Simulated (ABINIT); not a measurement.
**Projected density-of-states run, with input and output: I (part 1 of 3)**

System: I (I4/mmm, 1 atom in the cell).
Method: Kohn-Sham DFT of a periodic cell, r2SCAN, JTH PAW PBE v2.0, spin-polarised (ABINIT 10.8.3).

The structure derives from a Materials Project entry.

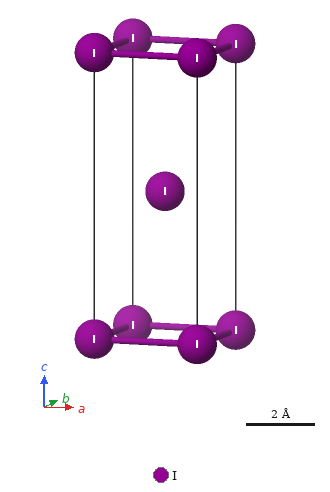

Fig. 1: The structure (ball-and-stick view of the cell 2 times as large as that of the calculation, set on its symmetry axes, seen slightly off an axis). Near neighbours in the crystal (not all of them lie inside the picture): I has 4 I at 3.23 Å.

### Key numbers

| quantity | value |
| --- | --- |
| outcome | converged |
| space group (tolerance 0.01 Å) | I4/mmm (139) |
| electrons treated | 7 |
| free energy | 320.8269 eV |
| Fermi energy | −4.722 eV |
| net moment of the cell (fixed by the input) | 0.00 μB |
| pressure | −0.34 GPa |
| largest force (length of the vector) | under 0.001 eV/Å |
| hardware | 1 thread of Intel Xeon (Granite Rapids), 128 GiB of memory available, shared host |
| wall time | 4.8 min |
| peak memory | 0.2 GiB |

Settings noted for this run: wfoptalg set to 10.

### The input
```
ndtset 2

pp_dirpath "./"
pseudos "I.GGA_PBE-JTH.xml"

acell 4.8395159986 4.8395159986 4.8395159986 Angstrom
rprim
    -0.3342185459     0.3342185459     0.8812468026
     0.3342185459    -0.3342185459     0.8812468026
     0.3342185459     0.3342185459    -0.8812468026
ntypat 1
znucl 53
natom 1
typat 1
xred
     0.0000000000     0.0000000000     0.0000000000

ecut 18.0
pawecutdg 36.0

ixc -497498
usekden 1
pawxcdev 0

occopt 7
tsmear 0.05 eV

nsppol 2
spinat
     0.0000000000     0.0000000000     0.5000000000
spinmagntarget 0.0

nstep 100
wfoptalg 10

iomode 3
prtwf 0
prteig 0
prtebands 0
prtden1 1
prtkden1 1

kptopt1 1
ngkpt1 8 8 8
nshiftk1 1
shiftk1 0.0 0.0 0.0
nband1 8
tolvrs1 1.0e-7

iscf2 -3
getden2 1
getkden2 1
nband2 10
nbdbuf2 2
tolwfr2 1.0e-10
kptopt2 1
ngkpt2 11 11 11
nshiftk2 1
shiftk2 0.0 0.0 0.0
prtdos2 3
dosdeltae2 0.02 eV
natsph 1
iatsph 1
```

Launch command:
```bash
abinit run.abi > log 2>&1
```

### The program's output
```
.Version 10.8.3 of ABINIT
 DATASET    1 : space group I4/m m m (#139); Bravais tI (body-center tetrag.)
================================================================================
 Values of the parameters that define the memory need for DATASET  1.
     intxc =       0    ionmov =       0      iscf =      17    lmnmax =       8
     lnmax =       4     mgfft =      36  mpssoang =       2    mqgrid =    3001
     natom =       1  nloc_mem =       2    nspden =       2   nspinor =       1
    nsppol =       2      nsym =      16    n1xccc =       1    ntypat =       1
    occopt =       7   xclevel =       2
       mpw =        1116          nfft =       46656          nkpt =          59
 PAW method is used; the additional fine FFT grid is defined by:
   mgfftf=        50    nfftf =    125000
================================================================================
================================================================================

 DATASET    2 : space group I4/m m m (#139); Bravais tI (body-center tetrag.)
================================================================================
 Values of the parameters that define the memory need for DATASET  2.
     intxc =       0    ionmov =       0      iscf =      -3    lmnmax =       8
     lnmax =       4     mgfft =      36  mpssoang =       2    mqgrid =    3001
     natom =       1  nloc_mem =       2    nspden =       2   nspinor =       1
    nsppol =       2      nsym =      16    n1xccc =       1    ntypat =       1
    occopt =       7   xclevel =       2
       mpw =        1111          nfft =       46656          nkpt =         126
 PAW method is used; the additional fine FFT grid is defined by:
   mgfftf=        50    nfftf =    125000
================================================================================
================================================================================

--------------------------------------------------------------------------------
------------- Echo of variables that govern the present computation ------------
--------------------------------------------------------------------------------
 -outvars: echo values of preprocessed input variables --------
            acell      9.1453598193E+00  9.1453598193E+00  9.1453598193E+00 Bohr
              amu      1.26904470E+02
        dosdeltae1     0.00000000E+00 Hartree
        dosdeltae2     7.34986444E-04 Hartree
             ecut      1.80000000E+01 Hartree
           getden1          0
           getden2          1
          getkden1          0
          getkden2          1
           iatsph2       1
             iscf1         17
             iscf2         -3
                       outvar_i_n : Printing only first  50 k-points.
              ixc     -497498
           jdtset        1    2
                       outvar_i_n : Printing only first  50 k-points.
         kptrlatt1       8    0    0      0    8    0      0    0    8
         kptrlatt2      11    0    0      0   11    0      0    0   11
          kptrlen1     4.89047818E+01
          kptrlen2     6.72440749E+01
            natom           1
           natsph2       1
            nband1          8
            nband2         10
           nbdbuf1          0
           nbdbuf2          2
           ndtset           2
            ngfft          36      36      36
          ngfftdg          50      50      50
             nkpt1         59
             nkpt2        126
           nspden           2
           nsppol           2
            nstep         100
             nsym          16
           ntypat           1
                       prtocc : prtvol=0, do not print more k-points.
                       1.000000  1.000000  1.000000  0.500000  0.000000  0.000000
                       0.000000  0.000000
                       1.000000  1.000000  1.000000  0.500000  0.000000  0.000000
                       0.000000  0.000000
                       1.000000  1.000000  1.000000  0.500000  0.000000  0.000000
                       0.000000  0.000000
                       1.000000  1.000000  1.000000  0.500000  0.000000  0.000000
                       0.000000  0.000000
                       1.000000  1.000000  1.000000  0.500000  0.000000  0.000000
                       0.000000  0.000000
                       1.000000  1.000000  1.000000  0.500000  0.000000  0.000000
                       0.000000  0.000000
                       1.000000  1.000000  1.000000  0.500000  0.000000  0.000000
                       0.000000  0.000000
                       1.000000  1.000000  1.000000  0.500000  0.000000  0.000000
                       0.000000  0.000000
                       1.000000  1.000000  1.000000  0.500000  0.000000  0.000000
                       0.000000  0.000000
                       1.000000  1.000000  1.000000  0.500000  0.000000  0.000000
                       0.000000  0.000000
                       1.000000  1.000000  1.000000  0.500000  0.000000  0.000000
                       0.000000  0.000000
                       1.000000  1.000000  1.000000  0.500000  0.000000  0.000000
                       0.000000  0.000000
                       1.000000  1.000000  1.000000  0.500000  0.000000  0.000000
                       0.000000  0.000000
                       1.000000  1.000000  1.000000  0.500000  0.000000  0.000000
                       0.000000  0.000000
                       1.000000  1.000000  1.000000  0.500000  0.000000  0.000000
                       0.000000  0.000000
                       1.000000  1.000000  1.000000  0.500000  0.000000  0.000000
                       0.000000  0.000000
                       1.000000  1.000000  1.000000  0.500000  0.000000  0.000000
                       0.000000  0.000000
                       1.000000  1.000000  1.000000  0.500000  0.000000  0.000000
                       0.000000  0.000000
                       1.000000  1.000000  1.000000  0.500000  0.000000  0.000000
                       0.000000  0.000000
                       1.000000  1.000000  1.000000  0.500000  0.000000  0.000000
                       0.000000  0.000000
                       1.000000  1.000000  1.000000  0.500000  0.000000  0.000000
                       0.000000  0.000000
                       1.000000  1.000000  1.000000  0.500000  0.000000  0.000000
                       0.000000  0.000000
                       1.000000  1.000000  1.000000  0.500000  0.000000  0.000000
                       0.000000  0.000000
                       1.000000  1.000000  1.000000  0.500000  0.000000  0.000000
                       0.000000  0.000000
                       1.000000  1.000000  1.000000  0.500000  0.000000  0.000000
                       0.000000  0.000000
                       1.000000  1.000000  1.000000  0.500000  0.000000  0.000000
                       0.000000  0.000000
                       1.000000  1.000000  1.000000  0.500000  0.000000  0.000000
                       0.000000  0.000000
                       1.000000  1.000000  1.000000  0.500000  0.000000  0.000000
                       0.000000  0.000000
                       1.000000  1.000000  1.000000  0.500000  0.000000  0.000000
                       0.000000  0.000000
                       1.000000  1.000000  1.000000  0.500000  0.000000  0.000000
                       0.000000  0.000000
                       1.000000  1.000000  1.000000  0.500000  0.000000  0.000000
                       0.000000  0.000000
                       1.000000  1.000000  1.000000  0.500000  0.000000  0.000000
                       0.000000  0.000000
                       1.000000  1.000000  1.000000  0.500000  0.000000  0.000000
                       0.000000  0.000000
                       1.000000  1.000000  1.000000  0.500000  0.000000  0.000000
                       0.000000  0.000000
                       1.000000  1.000000  1.000000  0.500000  0.000000  0.000000
                       0.000000  0.000000
                       1.000000  1.000000  1.000000  0.500000  0.000000  0.000000
                       0.000000  0.000000
                       1.000000  1.000000  1.000000  0.500000  0.000000  0.000000
                       0.000000  0.000000
                       1.000000  1.000000  1.000000  0.500000  0.000000  0.000000
                       0.000000  0.000000
                       1.000000  1.000000  1.000000  0.500000  0.000000  0.000000
                       0.000000  0.000000
                       1.000000  1.000000  1.000000  0.500000  0.000000  0.000000
                       0.000000  0.000000
                       1.000000  1.000000  1.000000  0.500000  0.000000  0.000000
                       0.000000  0.000000
                       1.000000  1.000000  1.000000  0.500000  0.000000  0.000000
                       0.000000  0.000000
                       1.000000  1.000000  1.000000  0.500000  0.000000  0.000000
                       0.000000  0.000000
                       1.000000  1.000000  1.000000  0.500000  0.000000  0.000000
                       0.000000  0.000000
                       1.000000  1.000000  1.000000  0.500000  0.000000  0.000000
                       0.000000  0.000000
                       1.000000  1.000000  1.000000  0.500000  0.000000  0.000000
                       0.000000  0.000000
                       1.000000  1.000000  1.000000  0.500000  0.000000  0.000000
                       0.000000  0.000000
                       1.000000  1.000000  1.000000  0.500000  0.000000  0.000000
                       0.000000  0.000000
                       1.000000  1.000000  1.000000  0.500000  0.000000  0.000000
                       0.000000  0.000000
                       1.000000  1.000000  1.000000  0.500000  0.000000  0.000000
                       0.000000  0.000000
                       prtocc : prtvol=0, do not print more k-points.
                       prtocc : prtvol=0, do not print more k-points.
                       1.000000  1.000000  1.000000  0.500000  0.000000  0.000000
                       0.000000  0.000000  0.000000  0.000000
                       1.000000  1.000000  1.000000  0.500000  0.000000  0.000000
                       0.000000  0.000000  0.000000  0.000000
                       1.000000  1.000000  1.000000  0.500000  0.000000  0.000000
                       0.000000  0.000000  0.000000  0.000000
                       1.000000  1.000000  1.000000  0.500000  0.000000  0.000000
                       0.000000  0.000000  0.000000  0.000000
                       1.000000  1.000000  1.000000  0.500000  0.000000  0.000000
                       0.000000  0.000000  0.000000  0.000000
                       1.000000  1.000000  1.000000  0.500000  0.000000  0.000000
                       0.000000  0.000000  0.000000  0.000000
                       1.000000  1.000000  1.000000  0.500000  0.000000  0.000000
                       0.000000  0.000000  0.000000  0.000000
                       1.000000  1.000000  1.000000  0.500000  0.000000  0.000000
                       0.000000  0.000000  0.000000  0.000000
                       1.000000  1.000000  1.000000  0.500000  0.000000  0.000000
                       0.000000  0.000000  0.000000  0.000000
                       1.000000  1.000000  1.000000  0.500000  0.000000  0.000000
                       0.000000  0.000000  0.000000  0.000000
                       1.000000  1.000000  1.000000  0.500000  0.000000  0.000000
                       0.000000  0.000000  0.000000  0.000000
                       1.000000  1.000000  1.000000  0.500000  0.000000  0.000000
                       0.000000  0.000000  0.000000  0.000000
                       1.000000  1.000000  1.000000  0.500000  0.000000  0.000000
                       0.000000  0.000000  0.000000  0.000000
                       1.000000  1.000000  1.000000  0.500000  0.000000  0.000000
                       0.000000  0.000000  0.000000  0.000000
                       1.000000  1.000000  1.000000  0.500000  0.000000  0.000000
                       0.000000  0.000000  0.000000  0.000000
                       1.000000  1.000000  1.000000  0.500000  0.000000  0.000000
                       0.000000  0.000000  0.000000  0.000000
                       1.000000  1.000000  1.000000  0.500000  0.000000  0.000000
                       0.000000  0.000000  0.000000  0.000000
                       1.000000  1.000000  1.000000  0.500000  0.000000  0.000000
                       0.000000  0.000000  0.000000  0.000000
                       1.000000  1.000000  1.000000  0.500000  0.000000  0.000000
                       0.000000  0.000000  0.000000  0.000000
                       1.000000  1.000000  1.000000  0.500000  0.000000  0.000000
                       0.000000  0.000000  0.000000  0.000000
                       1.000000  1.000000  1.000000  0.500000  0.000000  0.000000
                       0.000000  0.000000  0.000000  0.000000
                       1.000000  1.000000  1.000000  0.500000  0.000000  0.000000
                       0.000000  0.000000  0.000000  0.000000
                       1.000000  1.000000  1.000000  0.500000  0.000000  0.000000
                       0.000000  0.000000  0.000000  0.000000
                       1.000000  1.000000  1.000000  0.500000  0.000000  0.000000
                       0.000000  0.000000  0.000000  0.000000
                       1.000000  1.000000  1.000000  0.500000  0.000000  0.000000
                       0.000000  0.000000  0.000000  0.000000
                       1.000000  1.000000  1.000000  0.500000  0.000000  0.000000
                       0.000000  0.000000  0.000000  0.000000
                       1.000000  1.000000  1.000000  0.500000  0.000000  0.000000
                       0.000000  0.000000  0.000000  0.000000
                       1.000000  1.000000  1.000000  0.500000  0.000000  0.000000
                       0.000000  0.000000  0.000000  0.000000
                       1.000000  1.000000  1.000000  0.500000  0.000000  0.000000
                       0.000000  0.000000  0.000000  0.000000
                       1.000000  1.000000  1.000000  0.500000  0.000000  0.000000
                       0.000000  0.000000  0.000000  0.000000
                       1.000000  1.000000  1.000000  0.500000  0.000000  0.000000
                       0.000000  0.000000  0.000000  0.000000
                       1.000000  1.000000  1.000000  0.500000  0.000000  0.000000
                       0.000000  0.000000  0.000000  0.000000
                       1.000000  1.000000  1.000000  0.500000  0.000000  0.000000
                       0.000000  0.000000  0.000000  0.000000
                       1.000000  1.000000  1.000000  0.500000  0.000000  0.000000
                       0.000000  0.000000  0.000000  0.000000
                       1.000000  1.000000  1.000000  0.500000  0.000000  0.000000
                       0.000000  0.000000  0.000000  0.000000
                       1.000000  1.000000  1.000000  0.500000  0.000000  0.000000
                       0.000000  0.000000  0.000000  0.000000
                       1.000000  1.000000  1.000000  0.500000  0.000000  0.000000
                       0.000000  0.000000  0.000000  0.000000
                       1.000000  1.000000  1.000000  0.500000  0.000000  0.000000
                       0.000000  0.000000  0.000000  0.000000
                       1.000000  1.000000  1.000000  0.500000  0.000000  0.000000
                       0.000000  0.000000  0.000000  0.000000
                       1.000000  1.000000  1.000000  0.500000  0.000000  0.000000
                       0.000000  0.000000  0.000000  0.000000
                       1.000000  1.000000  1.000000  0.500000  0.000000  0.000000
                       0.000000  0.000000  0.000000  0.000000
                       1.000000  1.000000  1.000000  0.500000  0.000000  0.000000
                       0.000000  0.000000  0.000000  0.000000
                       1.000000  1.000000  1.000000  0.500000  0.000000  0.000000
                       0.000000  0.000000  0.000000  0.000000
                       1.000000  1.000000  1.000000  0.500000  0.000000  0.000000
                       0.000000  0.000000  0.000000  0.000000
                       1.000000  1.000000  1.000000  0.500000  0.000000  0.000000
                       0.000000  0.000000  0.000000  0.000000
                       1.000000  1.000000  1.000000  0.500000  0.000000  0.000000
                       0.000000  0.000000  0.000000  0.000000
                       1.000000  1.000000  1.000000  0.500000  0.000000  0.000000
                       0.000000  0.000000  0.000000  0.000000
                       1.000000  1.000000  1.000000  0.500000  0.000000  0.000000
                       0.000000  0.000000  0.000000  0.000000
                       1.000000  1.000000  1.000000  0.500000  0.000000  0.000000
                       0.000000  0.000000  0.000000  0.000000
                       1.000000  1.000000  1.000000  0.500000  0.000000  0.000000
                       0.000000  0.000000  0.000000  0.000000
                       prtocc : prtvol=0, do not print more k-points.
           occopt           7
        pawecutdg      3.60000000E+01 Hartree
         pawxcdev           0
           prtdos1          0
           prtdos2          3
        prtebands           0
           prteig           0
          prtkden           1
            prtwf           0
            rprim     -3.3421854590E-01  3.3421854590E-01  8.8124680260E-01
                       3.3421854590E-01 -3.3421854590E-01  8.8124680260E-01
                       3.3421854590E-01  3.3421854590E-01 -8.8124680260E-01
          spgroup         139
           spinat      0.0000000000E+00  0.0000000000E+00  5.0000000000E-01
   spinmagntarget      0.00000000E+00
           tolvrs1     1.00000000E-07
           tolvrs2     0.00000000E+00
           tolwfr1     0.00000000E+00
           tolwfr2     1.00000000E-10
           tsmear      1.83746611E-03 Hartree
            typat      1
          usekden           1
           useylm           1
                       outvars : Printing only first  50 k-points.
            znucl       53.00000

================================================================================
```
